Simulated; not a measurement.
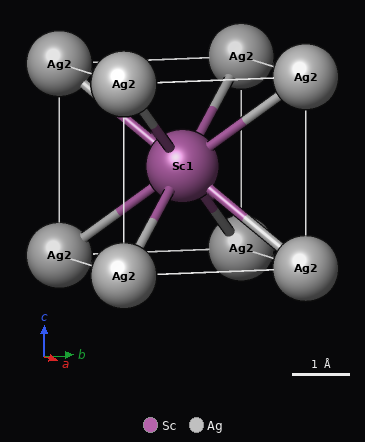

**Figure 1.** The structure as given in the input (ball-and-stick view of the cell of the calculation, seen slightly off an axis; atoms are numbered from 1 in the order of the input).

ScAg: band-structure calculation

System: ScAg (2 atoms in the cell).
Method: DFT, PBEsol, PAW with the program's default frozen-core files, scalar-relativistic, no spin polarisation.

The structure derives from an entry of the Crystallography Open Database. It belongs to a series of runs on one base structure; here: volume scaled by 1, PAW files. Figures and captions count atoms from 1; the log counts them from 0 in places.

## Input file
```yaml
crystal:
  lattice:
    - [3.412, 0.0, 0.0]
    - [0.0, 3.412, 0.0]
    - [0.0, 0.0, 3.412]
  atoms:
    - { symbol: Sc, position: [0.5, 0.5, 0.5] }
    - { symbol: Ag, position: [0.0, 0.0, 0.0] }
kpoints:
  mp_grid: { grid: [11, 11, 11] }
  band_path:
    path:
      - [0.0, 0.0, 0.0]
      - [0.0, 0.5, 0.0]
      - [0.5, 0.5, 0.0]
      - [0.0, 0.0, 0.0]
      - [0.5, 0.5, 0.5]
      - [0.0, 0.5, 0.0]
      - [0.5, 0.5, 0.5]
      - [0.5, 0.5, 0.0]
    npoints: 6
scf:
  occupations: { method: fermi_dirac, width: 0.05 }
hamiltonian:
  xc: pbesol
  pseudopotentials: { kind: paw }
output:
  forces: true
  stress: true
  eigenvalues: true
  populations: true
```

Machine: 1 thread of Intel Xeon (Sapphire Rapids), 64 GiB of memory available, shared host.

Run as:
```bash
dft run input.yaml --threads 1 --pin off --max-ram 2048MiB --backend cpu --events-out ev --progress --plain --runs-dir out
```

## Output
```
Engine: dft, x86_64-unknown-linux-gnu
Pseudopotentials: kind: paw
Pseudopotential: Sc, paw, valence charge 11, recommended cutoff 420 eV (normal), Sc.paw
Pseudopotential: Ag, paw, valence charge 19, recommended cutoff 420 eV (normal), Ag.paw
Functional definition: PBEsol
  exchange = pbesol_x
  correlation = pbesol_c
Crystal: 2 atoms, lattice volume = 39.722 Å³
Basis set: ecut = 420 eV, 751 PW (Γ), exchange–correlation on 48×48×48 points (8 copies of the dense FFT grid, shifted against one another)
Bands: 19, of which v1, the nominal top of the filled ones, is band 15 counted from 1 (14 counted from 0)
Symmetry: 48 space group operations
Space group: Pm-3m (ITA 221), of the structure as read, at distance tolerance 3.4e-5 Å
k-points: 56 of 1331
Non-local potential: Sc, projectors of the file, l = 0: 3, l = 1: 2, l = 2: 3, l = 3: 1
Non-local potential: Ag, projectors of the file, l = 0: 3, l = 1: 2, l = 2: 2, l = 3: 1
PAW form: soft (Blöchl's): semilocal exchange-correlation on the pseudo side does not see the compensation charge
PAW frozen core: Sc, regenerated for the run's functional, and the local potential with it (the file was generated under x = pbe(κ = 0.804, μ = 0.2195149727645171), c = pbe(β = 0.06672455060314922))
PAW frozen core: Ag, regenerated for the run's functional, and the local potential with it (the file was generated under x = pbe(κ = 0.804, μ = 0.2195149727645171), c = pbe(β = 0.06672455060314922))
PAW one-centre angular grid: Sc, 590 points (default); XC on 64 Gauss nodes
PAW one-centre angular grid: Ag, 590 points (default); XC on 64 Gauss nodes
Initial density: superposition of atomic densities (neutral atoms: chi_scale 0, normalization atom), corrected by the library's trained network
Initial wavefunctions: pseudopotential atomic-orbital guess
Functional: x = pbesol(κ = 0.804, μ = 0.12345679012345678), c = pbesol(β = 0.046)
SCF iter   1: F=—  HF=-9634.237260 eV  |F-HF|=—  |Δ(HF+E_count)|=         —  Δρ=8.99e-3  dr2=3.46e-2  ethr=1.77e-3  ⟨swp⟩=3.5  Hψ=4113  notcnv=0
preconditioner: auto → none  [metal: Δε(μ)=0.030 eV  Ē_g=5.828 eV  σ=0.050 eV  W_gap=0.15  n_scr=6 (ndim 8)  ℏωp=22.0 eV  f_vac=0.000  D(μ)=1.70/eV (n_scr^D=18)  sad-step TF]
SCF iter   2: F=—  HF=-9634.228962 eV  |F-HF|=—  |Δ(HF+E_count)|=   8.30e-3  Δρ=4.03e-3  dr2=8.75e-3  ethr=1.15e-4  ⟨swp⟩=2.5  Hψ=1876  notcnv=0
SCF iter   3: F=—  HF=-9634.226150 eV  |F-HF|=—  |Δ(HF+E_count)|=   2.81e-3  Δρ=6.82e-4  dr2=1.53e-4  ethr=2.92e-5  ⟨swp⟩=2.1  Hψ=1830  notcnv=0
SCF iter   4: F=—  HF=-9634.226119 eV  |F-HF|=—  |Δ(HF+E_count)|=   3.02e-5  Δρ=1.84e-4  dr2=8.07e-6  ethr=5.10e-7  ⟨swp⟩=2.1  Hψ=1699  notcnv=0
SCF iter   5: F=—  HF=-9634.226079 eV  |F-HF|=—  |Δ(HF+E_count)|=   4.07e-5  Δρ=7.17e-5  dr2=1.21e-6  ethr=2.69e-8  ⟨swp⟩=2.7  Hψ=1902  notcnv=0
SCF iter   6: F=-9634.226079 eV  HF=-9634.226079 eV  |F-HF|=2.73e-8  |Δ(HF+E_count)|=   1.17e-8  Δρ=1.31e-5  dr2=4.19e-8  ethr=3.33e-10  ⟨swp⟩=2.9  Hψ=4354  notcnv=0
SCF 1 converged in 6 iterations: F = -9634.226079 eV  dr2 = 4.19e-8
  greatest PAW one-centre occupation: 1.001 electrons in one spin orbital (limit 2), on the Ag atom at site 1 (counted from 0), in its partial waves of l = 0
```

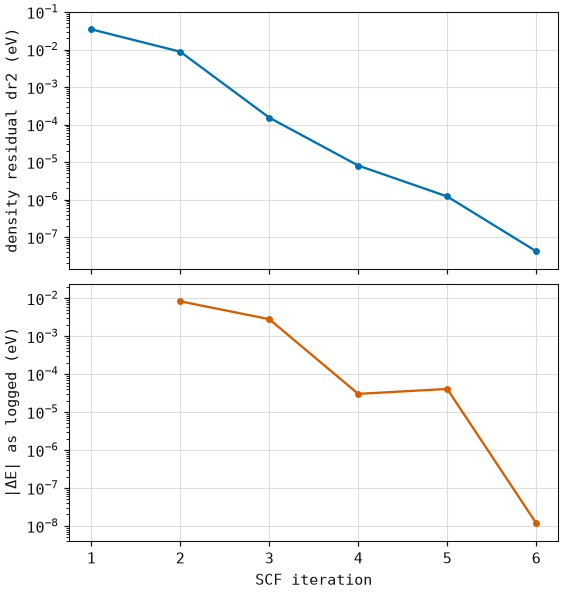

**Figure 2.** Convergence of the self-consistent field: density residual dr2 and size of the energy change against the SCF iteration. The residual falls at every step.

```
NSCF: frozen V_eff on 43 k-points
SCF converged after 6 iterations
Free energy (F): -9634.226079 eV
Harris-Foulkes:  -9634.226079 eV  (|F-HF|=2.73e-8)
Internal energy: -9634.211010 eV  (E = F + TS)
E sigma→0 (E₀):  -9634.218544 eV
Entropy (-TS):   -0.015069 eV (-7.534 meV/atom)
Fermi energy:    13.559713 eV
--- Per-component energies (eV) ---
  E_band       = -444.914905
  E_kinetic    = 786.869012
  E_local      = -3371.488276  (includes V_loc(G=0)·N_el)
  E_nonlocal   = 162.867066
  E_hartree    = 1432.120750
  E_xc         = -287.857206
  E_vxc        = -364.015850  (∫ρ·V_xc dr)
  E_paw        = -4764.043761  (= ΣΔE_a)
  E_vpaw       = -523.376591  (= ΣTr[D̂ρ^β])
  E_aug_tail   = 0.000307  (compensation charges beyond the density's cutoff)
  E_ewald      = -3593.130666
  E_core_change = 0.451764  (= ΣΔE_core)
  E_smearing   = -0.015069  (= −TS)
  E_closure    = -0.000000  (closes the sum)
  Σ components = -9634.226079   (vs F -9634.226079, Δ=0.00e0)
--- Forces (eV/Å), atoms counted from 1 ---
  atom   1  Sc     0.00000000     0.00000000     0.00000000
  atom   2  Ag    -0.00000000     0.00000000     0.00000000
  max |Σ_I F_I| component: 6.08e-29 eV/Å
--- Stress (GPa, compression-positive) ---
       -2.305228       0.000000       0.000000
        0.000000      -2.305228       0.000000
        0.000000      -0.000000      -2.305228
  P = ⅓ Tr σ = -2.3052 GPa (-23.052 kbar)
--- Band table (eV; the first three rows and the last of 56) ---
  k-point 0: bands = ["-78.9744", "-42.4402", "-42.4402", "-42.4402", "-36.3301", "-14.9637", "-14.9637", "-14.9637", "6.6707", "7.8459", "7.8459", "8.8656", "8.8656", "8.8656", "14.0779", "14.0779", "16.2202", "16.2202", "16.2202"]
  k-point 1: bands = ["-78.9744", "-42.4411", "-42.4401", "-42.4401", "-36.3291", "-14.9757", "-14.9630", "-14.9630", "6.7969", "7.8702", "7.9000", "8.8476", "8.8476", "8.8750", "14.0429", "14.0728", "16.0225", "16.0225", "16.2014"]
  k-point 2: bands = ["-78.9743", "-42.4434", "-42.4399", "-42.4399", "-36.3263", "-15.0075", "-14.9609", "-14.9609", "7.1551", "7.9371", "8.0639", "8.7998", "8.7998", "8.9003", "13.9472", "13.9719", "15.5962", "15.5962", "16.1506"]
  k-point 55: bands = ["-78.9733", "-42.4488", "-42.4488", "-42.4488", "-36.2960", "-15.0751", "-15.0751", "-15.0751", "8.1380", "8.1634", "8.1634", "9.3710", "9.3710", "12.1454", "12.3911", "12.3911", "16.6173", "16.6173", "17.4106"]
--- Löwdin populations: 2 sites ---
  site symbol       q [e]
     0     Sc     10.8435
     1     Ag     18.7926
  spilling = 0.012131 (of n_electrons = 30.000000)
```

## File populations.tsv
```
# site	symbol	l	j	q
# orbitals = lowdin
# n_electrons = 30.000000
# spilling = 0.012131
0	Sc	0_3S	-	1.976284
0	Sc	0_4S	-	0.946682
0	Sc	1_3P	-	5.995040
0	Sc	2_3D	-	1.925493
1	Ag	0_4S	-	1.983540
1	Ag	0_5S	-	1.102613
1	Ag	1_4P	-	5.992404
1	Ag	2_4D	-	9.714022
```

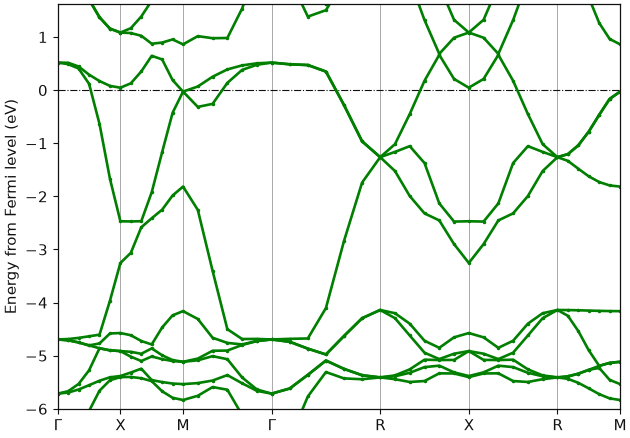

**Figure 3.** Band structure along Γ–X–M–Γ–R–X–R–M, with energies from the Fermi level. Bands cross the Fermi level: a metal at this level of theory.

## Key numbers

| quantity | value |
| --- | --- |
| outcome | converged |
| space group (tolerance 0.01 Å) | Pm-3m (221) |
| electrons treated | 30 |
| free energy | −9634.2261 eV |
| Fermi energy | 13.560 eV |
| pressure | −2.31 GPa |
| electronic character | metal |
| largest force (length of the vector) | under 0.001 eV/Å |
| wall time | 3.2 s |
| peak memory | 0.39 GiB |
